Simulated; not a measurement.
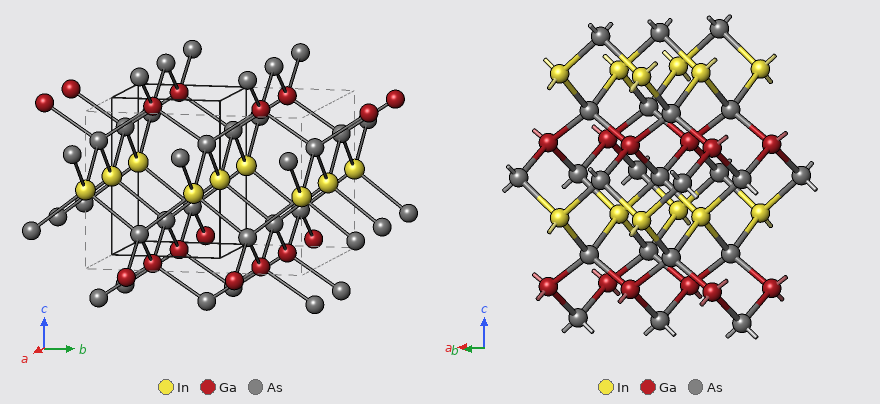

Left: the structure. Right: its underlying net. Nodes are coloured by element. Short stubs are edges that leave the cut-out.

InGaAs2 (space group P-4m2, No. 115). Coordinates: coordinates from a relaxation with DFT PBEsol, scalar-relativistic, plane waves, PAW.

Bonds are taken as As–Ga below 2.8 Å and As–In below 2.9 Å. Simplification: prune 0- and 1-connected atoms, fold 2-connected ones into links.

The result is a uninodal 4-connected, three-periodic net: In, Ga and As are 4-connected nodes. It is the dia net, known from diamond, zinc blende and cristobalite. It is a single net, without interpenetration.

```
         node  links  point symbol             coordination sequence
In, Ga and As      4            6⁶  4 12 24 42 64 92 124 162 204 252
```

A run of the PBEsol cell relaxation behind this (4 atoms in its input) took 3.7 min of wall time on one thread of Arm Neoverse V1, with a peak memory of 0.57 GiB. The host was shared, and the program was a development build.
